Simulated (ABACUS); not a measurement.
**Energy of LaMg along an even scaling of the cell**

System: LaMg (2 atoms in the cell).
Method: Kohn-Sham DFT of a periodic cell, PBE, PseudoDojo NC SR 0.4.1 PBE standard, no spin polarisation (ABACUS 3.10.1).

The 7 runs differ only in the geometry, by an even scaling of the cell at fixed fractional positions. The structure derives from an entry of the Crystallography Open Database.

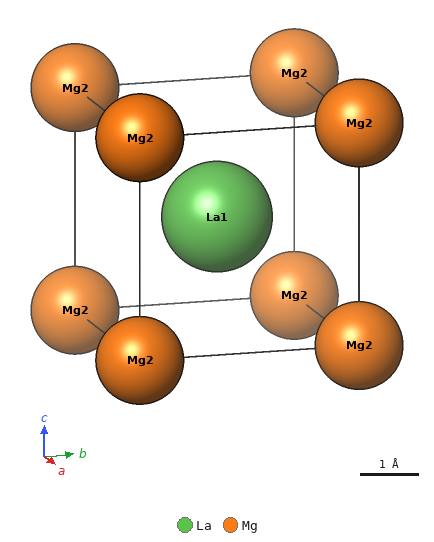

Figure 1. The structure of run 4 (spheres-only view of the cell of the calculation, seen slightly off an axis; atoms are numbered from 1 in the order of the input).

**Input of run 4**
```
INPUT_PARAMETERS
suffix              LaMg
calculation         scf
basis_type          lcao
pseudo_dir          ./
orbital_dir         ./
symmetry            1
dft_functional      pbe
ecutwfc             111
pseudo_rcut         10
nspin               1
nbands              15
ks_solver           genelpa
smearing_method     fd
smearing_sigma      0.00367493
scf_thr             1e-07
scf_nmax            100
mixing_type         broyden
mixing_beta         0.7
cal_force           1
cal_stress          1
out_mul             1
```

**File STRU of run 4**
```
ATOMIC_SPECIES
La 138.9055 La.upf
Mg 24.3050 Mg.upf

NUMERICAL_ORBITAL
La_confined-atom_8au_3s2p2d1f.orb
Mg_confined-atom_8au_3s2p1d.orb

LATTICE_CONSTANT
1.8897261246

LATTICE_VECTORS
3.9650000000 0.0000000000 0.0000000000
0.0000000000 3.9650000000 0.0000000000
0.0000000000 0.0000000000 3.9650000000

ATOMIC_POSITIONS
Direct

La
0.0
1
0.5000000000 0.5000000000 0.5000000000 1 1 1

Mg
0.0
1
0.0000000000 0.0000000000 0.0000000000 1 1 1
```

**File KPT of run 4**
```
K_POINTS
0
Gamma
7 7 7 0 0 0
```

Command:
```bash
OMP_NUM_THREADS=1 mpirun -np 4 abacus > log
```

Run 6 differs from it as follows:
```diff
-3.9650000000 0.0000000000 0.0000000000
-0.0000000000 3.9650000000 0.0000000000
-0.0000000000 0.0000000000 3.9650000000
+4.0171770361 0.0000000000 0.0000000000
+0.0000000000 4.0171770361 0.0000000000
+0.0000000000 0.0000000000 4.0171770361
```

**Results, with one run withheld**

| run | volume per atom (Å³) | free energy per atom, from the lowest run given (meV) | pressure (GPa) |
| --- | --- | --- | --- |
| 1 | 29.297 | 12.55 | 2.42 |
| 2 | 29.921 | 4.92 | 1.49 |
| 3 | 30.544 | 0.84 | 0.63 |
| 4 | 31.167 | 0.00 | −0.16 |
| 5 | 31.791 | 1.94 | −0.88 |
| 6 | 32.414 | ? | ? |
| 7 | 33.037 | 13.96 | −2.16 |

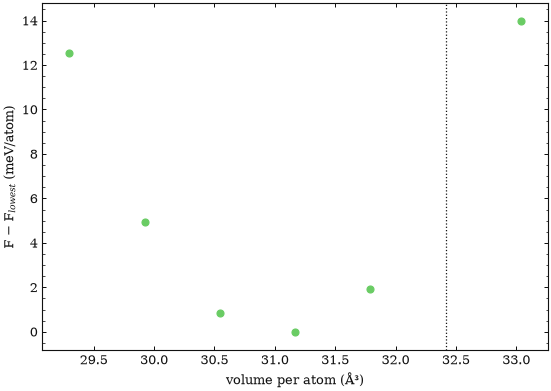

Figure 2. Free energy per atom of the runs given; the dotted line marks run 6.

What should run 6 give?

A cubic polynomial in V^(−2/3) (the Birch–Murnaghan form), fitted to the 6 runs given, misses them by at most 0.06 meV per atom. With x = V^(−2/3) − 0.10151 Å⁻², it reads F = −0.064999 + 423.71 x + 8.115e+05 x² − 3.2737e+06 x³ (meV per atom). At run 6 it gives 6.73 meV per atom, and the run itself gives 6.78. The slope of the fit gives a pressure −dF/dV of −1.55 GPa there, and the run prints −1.55 GPa. The fit has its minimum at 31.039 Å³ per atom, where V d²F/dV² gives 38.3 GPa: the bulk modulus at this level, since symmetry fixes the shape and the positions.

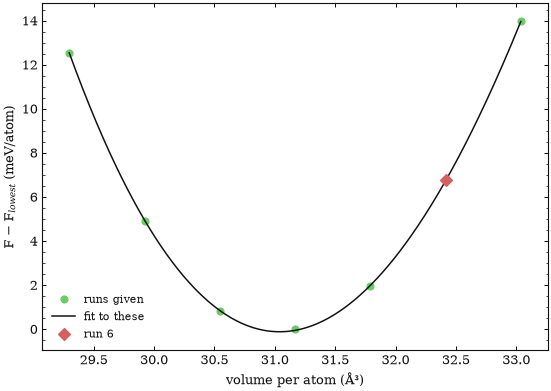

Figure 3. The fit and the withheld run.

**Some lines of the output (run 6)**
```
[...]
 E_Fermi        0.6001421626         8.1653530215
 E_Fermi        0.6057929995         8.2422366015
 E_Fermi        0.6037213585         8.2140504794
 E_Fermi        0.6039049325         8.2165481323
 E_Fermi        0.6038056447         8.2151972523
 E_Fermi        0.6038044982         8.2151816540
 E_Fermi        0.6038054268         8.2151942879
 E_Fermi        0.6038054255         8.2151942697
 E_KS(sigma->0) -189.0080910886      -2571.5870069080
 E_Fermi        0.6038054209         8.2151942082
 final etot is -2571.5998036 eV
 EFERMI = 8.2151942082 eV
 TOTAL-PRESSURE: -15.477312 KBAR
 !FINAL_ETOT_IS -2571.5998036357882484 eV
```

Notes: Points of doubt noted for this run: home made orbitals.

Wall time of the runs with 2 atoms in the input: PBE equation of state (6 runs), 3.3 to 4.3 s each; PBE single point, 4.4 s. They ran on 4 MPI ranks of AMD EPYC 9B45 (Zen 5). This isn't a like-for-like benchmark. The hosts were shared, so the times are rough.
